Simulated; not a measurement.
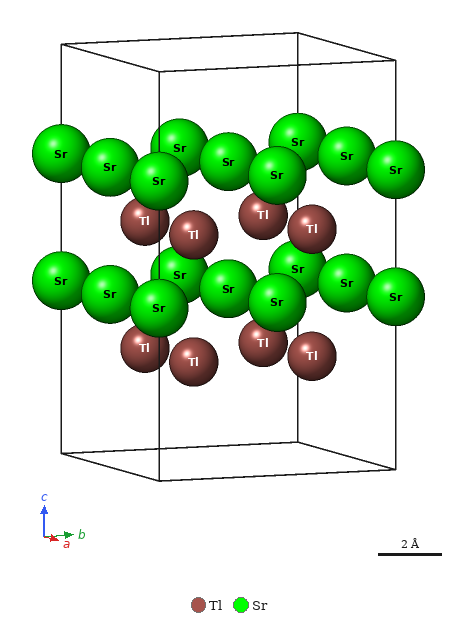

Figure 1. The structure as given in the input (spheres-only view of the 2 × 2 repeat of the cell, with the vacuum cut short, seen slightly off an axis). An atom can appear more than once, as a periodic image.

# SrTl: geometry relaxation (part 1 of 2)

SrTl (slab, 4 atoms in the cell), computed with DFT r2SCAN, scalar-relativistic, plane waves, PAW, no spin polarisation.

The structure derives from an entry of the Crystallography Open Database. The input holds or restrains some coordinates. It belongs to a series of runs on one base structure; here: clean slab, lower half held.

**Output**
```
Engine: dft, aarch64-unknown-linux-gnu
Pseudopotentials: kind: paw
Pseudopotential: Tl, paw, valence charge 13, recommended cutoff 500 eV (meta_gga), Tl.paw
Pseudopotential: Sr, paw, valence charge 10, recommended cutoff 500 eV (meta_gga), Sr.paw
Functional definition: r2SCAN
  parameter k0 = 0.174
  parameter k1 = 0.065
  parameter a1 = 4.9479
  exchange = r2scan_x(k0 = k0, k1 = k1, a1 = a1)
  correlation = r2scan_c
Crystal: 4 atoms, lattice volume = 382.171 Å³
Basis set: ecut = 500 eV, 9797 PW (Γ), exchange–correlation on 120×120×720 points (64 copies of the dense FFT grid, shifted against one another)
Bands: 28, of which v1, the nominal top of the filled ones, is band 23 counted from 1 (22 counted from 0)
Symmetry: 8 space group operations
Space group: P4mm (ITA 99), of the structure as read, at distance tolerance 7.3e-5 Å
k-points: 10 of 49
Non-local potential: Tl, projectors of the file, l = 0: 2, l = 1: 2, l = 2: 2, l = 3: 1
Non-local potential: Sr, projectors of the file, l = 0: 3, l = 1: 2, l = 2: 2
PAW form: soft (Blöchl's): semilocal exchange-correlation on the pseudo side does not see the compensation charge
PAW frozen core: Tl, regenerated for the run's functional (the file was generated under x = pbe(κ = 0.804, μ = 0.2195149727645171), c = pbe(β = 0.06672455060314922))
PAW frozen core: Sr, regenerated for the run's functional (the file was generated under x = pbe(κ = 0.804, μ = 0.2195149727645171), c = pbe(β = 0.06672455060314922))
PAW one-centre angular grid: Tl, 590 points (default); XC on 160 Gauss nodes
PAW one-centre angular grid: Sr, 302 points (default); XC on 160 Gauss nodes
Initial density: superposition of atomic densities (neutral atoms: chi_scale 0, normalization atom), corrected by the library's trained network
Initial wavefunctions: pseudopotential atomic-orbital guess
Functional: x = r2scan, c = r2scan; τ floored in thin density (d = 2e-4 eV/Å³)
SCF iter   1: F=—  HF=-30027.895291 eV  |F-HF|=—  |Δ(HF+E_count)|=         —  Δρ=4.32e-3  dr2=2.43e-1  dr2_τ=2.61e-2  ethr=1.77e-3  p=0.096 e·Å  D=4.53e-2 V/Å  ΔV_dip=-1.05 eV  dr2_dipole=2.26e-3  V_vac-E_F(+/−)=2.81/3.85 eV  ⟨swp⟩=13.0  Hψ=1936  notcnv=0
efield: sawtooth ramp at fractional position 0.9500 (placed from the atoms, in the widest stretch of the axis that holds none; the zero of the levels goes with the place), width 0.1000; the density the first Hamiltonian is built on has a dipole p = 0.096 e·Å; the dipole correction subtracts the counter field D = 4.53e-2 V/Å, which shifts the + side's vacuum level by -1.05 eV against the − side's; the planar-averaged density in the ramp window peaks in size at 3.2e-5 e/Å³
preconditioner: auto → LDOS  [insulator: Δε(μ)=0.097 eV  Ē_g=10.647 eV  σ=0.100 eV  W_gap=0.51  n_scr=50 (ndim 8)  ℏωp=10.4 eV  f_vac=0.549  D(μ)=2.19/eV (n_scr^D=6)  ε∞_Penn≈2.0  β→1.0]
SCF iter   2: F=—  HF=-30028.056912 eV  |F-HF|=—  |Δ(HF+E_count)|=   1.62e-1  Δρ=5.15e-3  dr2=1.08e0  dr2_τ=1.11e-2  ethr=5.29e-4  p=0.118 e·Å  D=5.59e-2 V/Å  ΔV_dip=-1.29 eV  dr2_dipole=3.29e-2  V_vac-E_F(+/−)=2.44/3.73 eV  ⟨swp⟩=3.2  Hψ=660  notcnv=0  defer=7  recentre
SCF iter   3: F=—  HF=-30027.948394 eV  |F-HF|=—  |Δ(HF+E_count)|=   1.09e-1  Δρ=1.31e-3  dr2=5.76e-2  dr2_τ=3.94e-4  ethr=5.29e-4  p=0.104 e·Å  D=4.93e-2 V/Å  ΔV_dip=-1.14 eV  dr2_dipole=1.22e-2  V_vac-E_F(+/−)=2.76/3.90 eV  ⟨swp⟩=3.3  Hψ=561  notcnv=0  defer=7
SCF iter   4: F=—  HF=-30027.947225 eV  |F-HF|=—  |Δ(HF+E_count)|=   1.17e-3  Δρ=5.07e-4  dr2=8.89e-3  dr2_τ=4.65e-5  ethr=1.25e-4  p=0.103 e·Å  D=4.86e-2 V/Å  ΔV_dip=-1.12 eV  dr2_dipole=1.38e-3  V_vac-E_F(+/−)=2.79/3.91 eV  ⟨swp⟩=1.0  Hψ=360  notcnv=0  defer=7
SCF iter   5: F=—  HF=-30027.947011 eV  |F-HF|=—  |Δ(HF+E_count)|=   2.13e-4  Δρ=1.64e-4  dr2=5.34e-4  dr2_τ=1.14e-5  ethr=1.93e-5  p=0.102 e·Å  D=4.84e-2 V/Å  ΔV_dip=-1.12 eV  dr2_dipole=2.20e-4  V_vac-E_F(+/−)=2.80/3.92 eV  ⟨swp⟩=2.0  Hψ=297  notcnv=0  defer=7
SCF iter   6: F=—  HF=-30027.947064 eV  |F-HF|=—  |Δ(HF+E_count)|=   5.31e-5  Δρ=7.34e-5  dr2=9.14e-5  dr2_τ=2.48e-6  ethr=1.16e-6  p=0.101 e·Å  D=4.79e-2 V/Å  ΔV_dip=-1.11 eV  dr2_dipole=8.17e-6  V_vac-E_F(+/−)=2.81/3.92 eV  ⟨swp⟩=2.2  Hψ=394  notcnv=0  defer=7
SCF iter   7: F=-30027.947069 eV  HF=-30027.947072 eV  |F-HF|=2.91e-6  |Δ(HF+E_count)|=   7.24e-6  Δρ=2.25e-5  dr2=5.82e-6  dr2_τ=2.07e-7  ethr=4.89e-8  p=0.101 e·Å  D=4.78e-2 V/Å  ΔV_dip=-1.10 eV  dr2_dipole=3.44e-7  V_vac-E_F(+/−)=2.82/3.92 eV  ⟨swp⟩=11.4  Hψ=1622  notcnv=0
SCF 1 converged in 7 iterations: F = -30027.947069 eV  dr2 = 5.82e-6
  greatest PAW one-centre occupation: 0.989 electrons in one spin orbital (limit 2), on the Sr atom at site 3 (counted from 0), in its partial waves of l = 0
relax step   1: F+E_penalty+E_count = -30027.94706873 eV  Δ(F+E_penalty+E_count) = +0.000e0 eV  max|allowed force component| = 3.399e-1 eV/Å  Δτ_max = 0.0000 Å  (7 SCF iters, dr2 threshold 2.25e-5 eV, accepted)
Initial density: handed on by an earlier stage of this run
Initial wavefunctions: those handed on with the density
iter 1 solved again at ethr=1.07e-4 eV; its pass at ethr=3.10e-3 eV (dr2=4.91e-2 eV) is discarded
SCF iter   1: F=—  HF=-30027.816140 eV  |F-HF|=—  |Δ(HF+E_count)|=         —  Δρ=2.05e-3  dr2=4.18e-2  dr2_τ=9.00e-1  ethr=1.07e-4  p=0.101 e·Å  D=4.78e-2 V/Å  ΔV_dip=-1.10 eV  dr2_dipole=2.10e-3  V_vac-E_F(+/−)=2.83/3.93 eV  ⟨swp⟩=1.7  Hψ=1292  notcnv=0  defer=3
efield: sawtooth ramp at fractional position 0.9500 (handed on by an earlier solve), width 0.1000; the density the first Hamiltonian is built on has a dipole p = 0.101 e·Å; the dipole correction subtracts the counter field D = 4.78e-2 V/Å, which shifts the + side's vacuum level by -1.10 eV against the − side's; the planar-averaged density in the ramp window peaks in size at 6.0e-6 e/Å³
preconditioner: auto → LDOS  [metal: Δε(μ)=0.086 eV  Ē_g=10.451 eV  σ=0.100 eV  W_gap=0.46  n_scr=50 (ndim 8)  ℏωp=10.4 eV  f_vac=0.557  D(μ)=2.29/eV (n_scr^D=6)  β→1.0]
SCF iter   2: F=—  HF=-30027.992179 eV  |F-HF|=—  |Δ(HF+E_count)|=   1.76e-1  Δρ=1.90e-3  dr2=8.79e-2  dr2_τ=2.02e-3  ethr=9.08e-5  p=0.122 e·Å  D=5.75e-2 V/Å  ΔV_dip=-1.33 eV  dr2_dipole=9.18e-3  V_vac-E_F(+/−)=2.60/3.93 eV  ⟨swp⟩=3.0  Hψ=800  notcnv=0  defer=3
SCF iter   3: F=—  HF=-30027.977209 eV  |F-HF|=—  |Δ(HF+E_count)|=   1.50e-2  Δρ=6.54e-4  dr2=3.71e-3  dr2_τ=1.13e-4  ethr=9.08e-5  p=0.108 e·Å  D=5.10e-2 V/Å  ΔV_dip=-1.18 eV  dr2_dipole=4.26e-5  V_vac-E_F(+/−)=2.75/3.93 eV  ⟨swp⟩=2.2  Hψ=510  notcnv=0  defer=3
SCF iter   4: F=—  HF=-30027.977102 eV  |F-HF|=—  |Δ(HF+E_count)|=   1.08e-4  Δρ=2.35e-4  dr2=1.88e-3  dr2_τ=6.10e-5  ethr=8.06e-6  p=0.103 e·Å  D=4.89e-2 V/Å  ΔV_dip=-1.13 eV  dr2_dipole=7.64e-4  V_vac-E_F(+/−)=2.80/3.93 eV  ⟨swp⟩=2.0  Hψ=544  notcnv=0  defer=6
SCF iter   5: F=—  HF=-30027.976997 eV  |F-HF|=—  |Δ(HF+E_count)|=   1.04e-4  Δρ=8.67e-5  dr2=9.04e-5  dr2_τ=5.38e-6  ethr=4.09e-6  p=0.101 e·Å  D=4.76e-2 V/Å  ΔV_dip=-1.10 eV  dr2_dipole=1.40e-5  V_vac-E_F(+/−)=2.83/3.93 eV  ⟨swp⟩=1.8  Hψ=293  notcnv=0  defer=6
SCF iter   6: F=—  HF=-30027.977000 eV  |F-HF|=—  |Δ(HF+E_count)|=   2.98e-6  Δρ=3.38e-5  dr2=4.34e-5  dr2_τ=9.67e-7  ethr=1.97e-7  p=0.100 e·Å  D=4.72e-2 V/Å  ΔV_dip=-1.09 eV  dr2_dipole=2.01e-5  V_vac-E_F(+/−)=2.84/3.93 eV  ⟨swp⟩=2.0  Hψ=484  notcnv=0  defer=6
SCF iter   7: F=-30027.976999 eV  HF=-30027.977001 eV  |F-HF|=2.11e-6  |Δ(HF+E_count)|=   5.56e-7  Δρ=1.47e-5  dr2=2.91e-6  dr2_τ=7.70e-8  ethr=1.57e-8  p=0.099 e·Å  D=4.70e-2 V/Å  ΔV_dip=-1.09 eV  dr2_dipole=9.07e-7  V_vac-E_F(+/−)=2.84/3.93 eV  ⟨swp⟩=10.0  Hψ=1647  notcnv=0
SCF 2 converged in 7 iterations: F = -30027.976999 eV  dr2 = 2.91e-6
relax step   2: F+E_penalty+E_count = -30027.97699853 eV  Δ(F+E_penalty+E_count) = -2.993e-2 eV  max|allowed force component| = 6.050e-2 eV/Å  Δτ_max = 0.1618 Å  (7 SCF iters, dr2 threshold 7.22e-6 eV, accepted)
SCF iter   1: F=—  HF=-30027.962933 eV  |F-HF|=—  |Δ(HF+E_count)|=         —  Δρ=3.19e-4  dr2=6.81e-4  dr2_τ=2.21e-2  ethr=2.11e-5  p=0.099 e·Å  D=4.70e-2 V/Å  ΔV_dip=-1.09 eV  dr2_dipole=5.56e-5  V_vac-E_F(+/−)=2.84/3.93 eV  ⟨swp⟩=3.3  Hψ=790  notcnv=0  defer=6
efield: sawtooth ramp at fractional position 0.9500 (handed on by an earlier solve), width 0.1000; the density the first Hamiltonian is built on has a dipole p = 0.099 e·Å; the dipole correction subtracts the counter field D = 4.70e-2 V/Å, which shifts the + side's vacuum level by -1.09 eV against the − side's; the planar-averaged density in the ramp window peaks in size at 4.7e-6 e/Å³
preconditioner: auto → LDOS  [metal: Δε(μ)=0.090 eV  Ē_g=10.453 eV  σ=0.100 eV  W_gap=0.47  n_scr=50 (ndim 8)  ℏωp=10.4 eV  f_vac=0.556  D(μ)=2.28/eV (n_scr^D=6)  β→1.0]
SCF iter   2: F=—  HF=-30027.978150 eV  |F-HF|=—  |Δ(HF+E_count)|=   1.52e-2  Δρ=2.75e-4  dr2=1.26e-3  dr2_τ=3.32e-5  ethr=1.48e-6  p=0.100 e·Å  D=4.71e-2 V/Å  ΔV_dip=-1.09 eV  dr2_dipole=1.88e-4  V_vac-E_F(+/−)=2.84/3.93 eV  ⟨swp⟩=2.7  Hψ=625  notcnv=0  defer=6
SCF iter   3: F=—  HF=-30027.977970 eV  |F-HF|=—  |Δ(HF+E_count)|=   1.80e-4  Δρ=5.91e-5  dr2=8.41e-5  dr2_τ=2.15e-6  ethr=1.48e-6  p=0.100 e·Å  D=4.72e-2 V/Å  ΔV_dip=-1.09 eV  dr2_dipole=3.61e-5  V_vac-E_F(+/−)=2.84/3.93 eV  ⟨swp⟩=2.0  Hψ=373  notcnv=0  defer=6
SCF iter   4: F=—  HF=-30027.977920 eV  |F-HF|=—  |Δ(HF+E_count)|=   5.00e-5  Δρ=2.83e-5  dr2=5.84e-6  dr2_τ=4.16e-7  ethr=1.83e-7  p=0.099 e·Å  D=4.69e-2 V/Å  ΔV_dip=-1.08 eV  dr2_dipole=5.47e-7  V_vac-E_F(+/−)=2.85/3.93 eV  ⟨swp⟩=2.0  Hψ=477  notcnv=0  defer=6
SCF iter   5: F=—  HF=-30027.977922 eV  |F-HF|=—  |Δ(HF+E_count)|=   1.72e-6  Δρ=7.77e-6  dr2=1.16e-6  dr2_τ=5.28e-8  ethr=1.27e-8  p=0.099 e·Å  D=4.69e-2 V/Å  ΔV_dip=-1.08 eV  dr2_dipole=6.16e-8  V_vac-E_F(+/−)=2.84/3.93 eV  ⟨swp⟩=2.0  Hψ=484  notcnv=0  defer=6
SCF iter   6: F=-30027.977922 eV  HF=-30027.977922 eV  |F-HF|=3.17e-8  |Δ(HF+E_count)|=   2.94e-8  Δρ=2.46e-6  dr2=5.04e-8  dr2_τ=3.89e-9  ethr=2.17e-10  p=0.099 e·Å  D=4.69e-2 V/Å  ΔV_dip=-1.08 eV  dr2_dipole=9.62e-12  V_vac-E_F(+/−)=2.85/3.93 eV  ⟨swp⟩=9.4  Hψ=1821  notcnv=0
SCF 3 converged in 6 iterations: F = -30027.977922 eV  dr2 = 5.04e-8
relax step   3: F+E_penalty+E_count = -30027.97792167 eV  Δ(F+E_penalty+E_count) = -9.231e-4 eV  max|allowed force component| = 8.232e-3 eV/Å  Δτ_max = 0.0229 Å  (6 SCF iters, accepted)
iter 1 solved again at ethr=1.10e-10 eV; its pass at ethr=3.10e-3 eV (dr2=5.04e-8 eV) is discarded
```

Time and hardware: a run of the r2SCAN relaxation behind this (4 atoms in its input) took 95 s on one thread (processor not recorded). The program was a development build.
